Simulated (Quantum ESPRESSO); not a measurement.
Electronic-structure run, with input and output: SiC (part 2 of 2)

The same run, continued: SiC (P6₃mc, 12 atoms in the cell); Kohn-Sham DFT of a periodic cell, RPBE, PseudoDojo 0.4.1 SR PBE standard, no spin polarisation (Quantum ESPRESSO 7.5); cutoff 1115.67 eV, 10×10×2 k-mesh, fermi-dirac of 0.05 eV. The structure derives from an entry of the Crystallography Open Database.

Geometry of the input (Å; fractional positions):
```
3.0950  0.0000  0.0000
-1.5475  2.6803  0.0000
0.0000  0.0000  15.1700
Si 0.6667  0.3333  0.4583
Si 0.3333  0.6667  0.9583
Si 0.6667  0.3333  0.7917
Si 0.3333  0.6667  0.2917
Si 0.0000  0.0000  0.6250
Si 0.0000  0.0000  0.1250
C  0.6667  0.3333  0.3333
C  0.3333  0.6667  0.8333
C  0.6667  0.3333  0.6667
C  0.3333  0.6667  0.1667
C  0.0000  0.0000  0.5000
C  0.0000  0.0000  0.0000
```

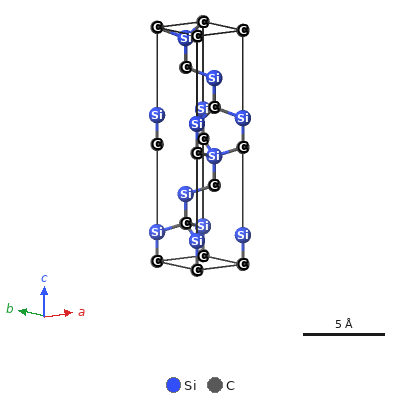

Fig. 1: The structure as given in the input (ball-and-stick view of the cell of the calculation, seen at an oblique angle). An atom can appear more than once, as a periodic image.

What the program printed, continued
```
     total energy              =    -123.28891392 Ry
     estimated scf accuracy    <       0.00000009 Ry

     iteration # 10     ecut=    82.00 Ry     beta= 0.50
     Davidson diagonalization with overlap
     ethr =  1.86E-10,  avg # of iterations =  2.3

     total energy              =    -123.28891387 Ry
     estimated scf accuracy    <       0.00000012 Ry

     iteration # 11     ecut=    82.00 Ry     beta= 0.50
     Davidson diagonalization with overlap
     ethr =  1.86E-10,  avg # of iterations =  2.0

     End of self-consistent calculation

          k = 0.0000 0.0000 0.0000 ( 10745 PWs)   bands (ev):

    -5.9494  -5.4385  -5.3934  -3.9244  -3.8917  -2.4346   0.8919   3.2030
     3.2364   6.9809   6.9985   8.2392   8.2392   8.4246   8.4246   8.5372
     8.5372   8.9999   8.9999   9.0916   9.0916   9.3450   9.3899   9.3899
    14.4624  14.6344  15.0427  15.5479  15.5757  15.9601  16.2424  16.2426
    16.6868

          k = 0.0000 0.0000-0.1020 ( 10738 PWs)   bands (ev):

    -5.8153  -5.8153  -4.7669  -4.7669  -2.9652  -2.9652   1.6399   1.6399
     5.0843   5.0843   8.2982   8.2982   8.2982   8.2982   8.6219   8.6219
     8.7490   8.7490   8.7490   8.7490   9.2939   9.2939   9.2939   9.2939
    14.5298  14.5298  15.2745  15.2745  15.9280  15.9281  16.3366  16.3367
    16.3367

          k = 0.0000 0.1155 0.0000 ( 10715 PWs)   bands (ev):

    -5.7783  -5.2699  -5.2242  -3.7645  -3.7313  -2.2909   1.0469   3.3105
     3.3434   6.8790   6.9126   7.3112   7.6181   7.7180   7.9175   8.1707
     8.2525   8.3892   8.4751   8.7744   8.8630   8.9334   9.2345   9.3156
    14.7749  15.0038  15.1838  15.6900  15.8121  15.9264  16.1474  16.2724
    16.5100

          k = 0.0000 0.1155-0.1020 ( 10712 PWs)   bands (ev):

    -5.6447  -5.6447  -4.6013  -4.6013  -2.8138  -2.8138   1.7802   1.7802
     5.1299   5.1299   7.3926   7.3926   7.9542   7.9542   7.9921   7.9921
     8.3751   8.3751   8.5361   8.5361   8.9014   8.9014   9.1980   9.1980
    14.8560  14.8560  15.4043  15.4043  15.8803  15.8803  16.2815  16.2816
    16.5989

          k = 0.0000 0.2309 0.0000 ( 10679 PWs)   bands (ev):

    -5.2712  -4.7718  -4.7240  -3.2967  -3.2617  -1.8809   1.4875   3.5293
     3.5521   5.4847   5.6506   5.7856   6.4195   6.5123   7.1394   7.2905
     7.6160   7.6186   7.6725   7.8798   8.4740   8.5215   8.9069   9.0424
    13.6757  14.0090  14.2308  14.9010  15.4790  15.9943  16.2555  16.6401
    16.8837

          k = 0.0000 0.2309-0.1020 ( 10678 PWs)   bands (ev):

    -5.1395  -5.1395  -4.1134  -4.1134  -2.3764  -2.3764   2.1595   2.1595
     4.9084   4.9084   5.7250   5.7250   6.4415   6.4415   7.1954   7.1954
     7.3811   7.3811   8.0416   8.0416   8.5810   8.5810   8.8856   8.8856
    13.8014  13.8014  14.5813  14.5813  15.7598  15.7599  16.2870  16.2871
    17.1340

          k = 0.0000 0.3464 0.0000 ( 10652 PWs)   bands (ev):

    -4.4529  -3.9745  -3.9215  -2.5735  -2.5349  -1.3041   2.0349   2.9310
     3.1253   3.9025   4.1912   4.2129   5.3713   5.4028   5.6470   6.7069
     7.0697   7.1169   7.2856   7.7188   8.0274   8.0664   8.4463   8.6792
    12.5478  12.6826  13.3701  13.9731  14.7929  15.0495  15.6482  15.8205
    16.6675

          k = 0.0000 0.3464-0.1020 ( 10646 PWs)   bands (ev):

    -4.3257  -4.3257  -3.3405  -3.3405  -1.7313  -1.7313   2.4394   2.4394
     3.4426   3.4426   4.4246   4.4246   5.0744   5.0744   6.6089   6.6089
     6.8057   6.8057   7.5328   7.5328   8.1441   8.1441   8.4944   8.4944
    12.6308  12.6308  13.7035  13.7035  14.9497  14.9497  15.6010  15.6010
    16.7421

          k = 0.0000 0.4619 0.0000 ( 10616 PWs)   bands (ev):

    -3.3988  -2.9816  -2.9102  -1.8060  -1.7611  -0.9409   1.5207   1.6861
     2.1039   2.5843   2.7564   3.8674   3.9655   5.5110   5.8802   6.3171
     6.6118   6.6970   6.7408   7.4842   7.7028   7.7392   8.0290   8.3982
    11.7470  11.8894  12.8253  13.4349  14.2477  14.3815  14.8691  15.2875
    16.0324

          k = 0.0000 0.4619-0.1020 ( 10628 PWs)   bands (ev):

    -3.2841  -3.2841  -2.4196  -2.4196  -1.1985  -1.1985   1.6648   1.6648
     2.1130   2.1130   3.4144   3.4144   4.5958   4.5958   6.4198   6.4198
     6.4988   6.4988   7.1785   7.1785   7.7086   7.7086   8.1987   8.1987
    11.8142  11.8142  13.0867  13.0867  14.3528  14.3528  15.1495  15.1496
    16.2670

          k = 0.0000-0.5774 0.0000 ( 10634 PWs)   bands (ev):

    -2.5492  -2.3820  -2.1898  -1.6723  -1.5428  -1.0726   1.0334   1.3355
     1.6062   1.6613   2.5171   2.7688   4.8188   4.9980   6.1818   6.3557
     6.4802   6.5666   6.6095   7.1493   7.5865   7.6223   7.7365   8.2952
    11.4702  11.6519  12.6352  13.3126  14.0062  14.0467  14.8892  14.9082
    15.9102

          k = 0.0000-0.5774-0.1020 ( 10604 PWs)   bands (ev):

    -2.4906  -2.4906  -1.9783  -1.9783  -1.2349  -1.2349   1.0583   1.0583
     1.9635   1.9635   2.3646   2.3646   5.2342   5.2342   5.9567   5.9567
     6.2855   6.2855   7.0536   7.0536   7.6804   7.6804   8.0913   8.0913
    11.5100  11.5100  12.8590  12.8590  14.1983  14.1983  14.9017  14.9017
    16.1712

          k = 0.1000 0.1732 0.0000 ( 10673 PWs)   bands (ev):

    -5.4390  -4.9364  -4.8894  -3.4504  -3.4160  -2.0134   1.3462   3.4834
     3.5120   6.2041   6.3250   6.4312   6.4364   6.6650   7.2936   7.5733
     7.6520   7.6844   7.9618   8.2295   8.2813   8.6770   8.8158   9.1166
    14.8035  14.8865  15.0339  15.2402  15.2716  15.8480  16.2488  16.3357
    16.5606

          k = 0.1000 0.1732-0.1020 ( 10696 PWs)   bands (ev):

    -5.3067  -5.3067  -4.2743  -4.2743  -2.5189  -2.5189   2.0429   2.0429
     5.0961   5.0961   6.2922   6.2922   6.9310   6.9310   7.1251   7.1251
     7.6828   7.6828   8.2886   8.2886   8.5021   8.5021   8.9147   8.9147
    14.8474  14.8474  15.1137  15.1137  15.4930  15.4930  16.2106  16.2106
    16.8282

          k = 0.1000 0.2887 0.0000 ( 10661 PWs)   bands (ev):

    -4.7749  -4.2866  -4.2362  -2.8505  -2.8136  -1.5106   1.8731   3.4455
     3.5050   4.6500   4.7980   4.9673   5.5344   5.7168   5.9602   6.6564
     6.9012   7.1101   7.4180   7.6508   7.7166   8.1091   8.3536   8.7593
    13.7170  13.7974  14.3654  14.6694  15.1974  15.6254  15.9493  16.6292
    16.8325

          k = 0.1000 0.2887-0.1020 ( 10666 PWs)   bands (ev):

    -4.6456  -4.6456  -3.6413  -3.6413  -1.9704  -1.9704   2.4364   2.4364
     4.2448   4.2448   4.9442   4.9442   5.6001   5.6001   6.4634   6.4634
     6.8978   6.8978   7.3756   7.3756   8.0012   8.0012   8.6177   8.6177
    13.7761  13.7761  14.5576  14.5576  15.3260  15.3260  16.1356  16.1357
    16.8646

          k = 0.1000 0.4041 0.0000 ( 10650 PWs)   bands (ev):

    -3.8286  -3.3755  -3.3163  -2.0691  -2.0286  -0.9883   2.1057   2.2806
     2.5670   3.2892   3.4777   3.8518   4.5501   5.4467   5.6507   5.9016
     6.1544   6.3979   6.8299   7.0747   7.4493   7.9014   8.0097   8.2480
    12.5917  12.8757  13.7842  14.0979  14.8266  15.0617  15.3548  15.6574
    16.4297

          k = 0.1000 0.4041-0.1020 ( 10636 PWs)   bands (ev):

    -3.7067  -3.7067  -2.7724  -2.7724  -1.3314  -1.3314   2.2041   2.2041
     2.7656   2.7656   4.0800   4.0800   4.4599   4.4599   5.9935   5.9935
     6.4480   6.4480   6.9443   6.9443   7.5230   7.5230   8.1692   8.1692
    12.7565  12.7565  13.9185  13.9185  14.8824  14.8824  15.7343  15.7343
    16.3827

          k = 0.1000 0.5196 0.0000 ( 10626 PWs)   bands (ev):

    -2.7545  -2.4351  -2.3282  -1.5627  -1.4886  -0.9676   1.2360   1.4613
     1.9639   2.0403   2.4232   3.2364   4.4274   5.3294   5.5452   5.8783
     6.0216   6.2230   6.3495   6.7254   7.2652   7.6812   7.7427   7.7695
    11.9867  12.4014  13.4942  13.7687  14.4603  14.5459  15.2851  15.4582
    15.9050

          k = 0.1000 0.5196-0.1020 ( 10604 PWs)   bands (ev):

    -2.6597  -2.6597  -1.9750  -1.9750  -1.1368  -1.1368   1.3606   1.3606
     1.9534   1.9534   2.8019   2.8019   4.9934   4.9934   5.6175   5.6175
     6.0136   6.0136   6.7534   6.7534   7.2676   7.2676   7.9114   7.9114
    12.1684  12.1684  13.5575  13.5575  14.6796  14.6796  15.1705  15.1706
    16.3078

          k = 0.2000 0.3464 0.0000 ( 10625 PWs)   bands (ev):

    -3.9775  -3.5149  -3.4588  -2.1742  -2.1347  -1.0261   2.2780   2.8115
     2.9766   3.7176   3.9038   4.0763   4.5950   5.1519   5.4194   5.8904
     5.9124   6.0630   6.2696   6.9843   7.0738   7.4931   8.0560   8.3068
    13.7511  13.9396  14.0931  14.3737  14.6263  15.9866  16.2817  16.7007
    16.7943

          k = 0.2000 0.3464-0.1020 ( 10650 PWs)   bands (ev):

    -3.8537  -3.8537  -2.9011  -2.9011  -1.3985  -1.3985   2.4976   2.4976
     3.3198   3.3198   4.2614   4.2614   4.5342   4.5342   5.5421   5.5421
     6.3035   6.3035   6.7941   6.7941   6.9928   6.9928   8.2524   8.2524
    13.7260  13.7260  14.2675  14.2675  15.3819  15.3819  16.3781  16.3782
    16.9784

          k = 0.2000 0.4619 0.0000 ( 10620 PWs)   bands (ev):

    -2.9567  -2.5629  -2.4922  -1.4906  -1.4597  -0.8122   1.8499   2.0254
     2.3508   2.6027   2.7996   3.5551   4.1641   4.5289   4.9270   5.2331
     5.3144   5.7676   6.0634   6.2942   6.6822   7.0984   7.7149   7.8825
    12.7963  13.4299  14.0425  14.2044  14.7122  15.6829  15.7765  16.3480
    16.6301

          k = 0.2000 0.4619-0.1020 ( 10642 PWs)   bands (ev):

    -2.8474  -2.8474  -2.0393  -2.0393  -1.0002  -1.0002   1.9995   1.9995
     2.2928   2.2928   3.2535   3.2535   4.5601   4.5601   4.8584   4.8584
     5.4932   5.4932   6.1847   6.1847   7.0552   7.0552   7.7280   7.7280
    13.0896  13.0896  13.9676  13.9676  15.4830  15.4830  16.0323  16.0323
    16.8201

          k = 0.2000 0.5774 0.0000 ( 10632 PWs)   bands (ev):

    -2.1201  -1.9795  -1.8135  -1.4148  -1.3152  -1.0139   1.4833   1.7000
     1.9749   2.0560   2.5414   2.9667   4.1391   4.2304   4.8707   4.9425
     5.4240   5.5628   5.6593   6.2990   6.9031   7.1763   7.2199   7.6243
    12.4317  13.1143  13.8249  14.4460  15.0311  15.3246  15.4881  16.2490
    16.5564

          k = 0.2000 0.5774-0.1020 ( 10650 PWs)   bands (ev):

    -2.0698  -2.0698  -1.6461  -1.6461  -1.1111  -1.1111   1.4967   1.4967
     2.2441   2.2441   2.5724   2.5724   4.3149   4.3149   4.7066   4.7066
     5.5959   5.5959   6.1199   6.1199   6.7183   6.7183   7.6128   7.6128
    12.8625  12.8625  13.8134  13.8134  15.4069  15.4070  15.7694  15.7694
    16.9330

          k = 0.3000 0.5196 0.0000 ( 10648 PWs)   bands (ev):

    -1.9820  -1.7417  -1.6562  -1.2340  -1.2024  -1.0757   1.9034   1.9947
     2.1179   2.1400   2.6866   2.8187   3.5329   3.7733   4.0793   4.5759
     5.1785   5.2202   5.4939   6.2588   6.5785   7.0184   7.2378   7.5953
    12.7591  13.2669  13.2817  14.3932  15.2673  15.7881  15.8141  16.3542
    17.3095

          k = 0.3000 0.5196-0.1020 ( 10632 PWs)   bands (ev):

    -1.9075  -1.9075  -1.4326  -1.4326  -1.1064  -1.1064   1.9193   1.9193
     2.2240   2.2240   2.6180   2.6180   3.7625   3.7625   4.3934   4.3934
     4.8726   4.8726   6.0789   6.0789   6.9902   6.9902   7.2225   7.2225
    13.1395  13.1395  13.7079  13.7079  15.1028  15.1028  16.5683  16.5683
    17.7706

     the Fermi energy is    10.4490 ev

!    total energy              =    -123.28891389 Ry
     estimated scf accuracy    <          3.4E-10 Ry
     smearing contrib. (-TS)   =      -0.00000000 Ry
     internal energy E=F+TS    =    -123.28891389 Ry

     The total energy is F=E-TS. E is the sum of the following terms:
     one-electron contribution =      32.77599512 Ry
     hartree contribution      =      14.20145426 Ry
     xc contribution           =     -45.30563669 Ry
     ewald contribution        =    -124.96072657 Ry

     convergence has been achieved in  11 iterations

     Forces acting on atoms (cartesian axes, Ry/au):

     atom    1 type  1   force =    -0.00000000   -0.00000000    0.00208367
     atom    2 type  1   force =     0.00000000    0.00000000    0.00208367
     atom    3 type  1   force =     0.00000000    0.00000000    0.00099831
     atom    4 type  1   force =    -0.00000000   -0.00000000    0.00099831
     atom    5 type  1   force =     0.00000000    0.00000000    0.00160812
     atom    6 type  1   force =    -0.00000000   -0.00000000    0.00160812
     atom    7 type  2   force =     0.00000000   -0.00000000   -0.00058392
     atom    8 type  2   force =     0.00000000    0.00000000   -0.00058392
     atom    9 type  2   force =     0.00000000    0.00000000    0.00128940
     atom   10 type  2   force =     0.00000000    0.00000000    0.00128940
     atom   11 type  2   force =     0.00000000   -0.00000000   -0.00539557
     atom   12 type  2   force =     0.00000000   -0.00000000   -0.00539557

     Total force =     0.008836     Total SCF correction =     0.000014

     Computing stress (Cartesian axis) and pressure

          total   stress  (Ry/bohr**3)                   (kbar)     P=       10.85
   0.00005659   0.00000000   0.00000000            8.33        0.00        0.00
   0.00000000   0.00005659   0.00000000            0.00        8.33        0.00
   0.00000000   0.00000000   0.00010814            0.00        0.00       15.91

=------------------------------------------------------------------------------=
   JOB DONE.
=------------------------------------------------------------------------------=
```

Summary

| quantity | value |
| --- | --- |
| outcome | converged |
| space group (tolerance 0.01 Å) | P6₃mc (186) |
| electrons treated | 48 |
| free energy | −1677.4311 eV |
| Fermi energy | 10.449 eV |
| gap on the k-point mesh | 2.08 eV |
| gap on the band path | 2.08 eV |
| pressure | 1.09 GPa |
| largest force (length of the vector) | 0.139 eV/Å |
| hardware | 1 thread of INTEL XEON PLATINUM @ 2.30GHz (Emerald Rapids), 24 GiB of memory available, shared host |
| wall time | 7.8 min |
| peak memory | 0.42 GiB |

Further notes kept with the run: potentials made for another functional. Notes on the run: eigenvalues not converged. Points of doubt noted for this run: potentials made for another functional.
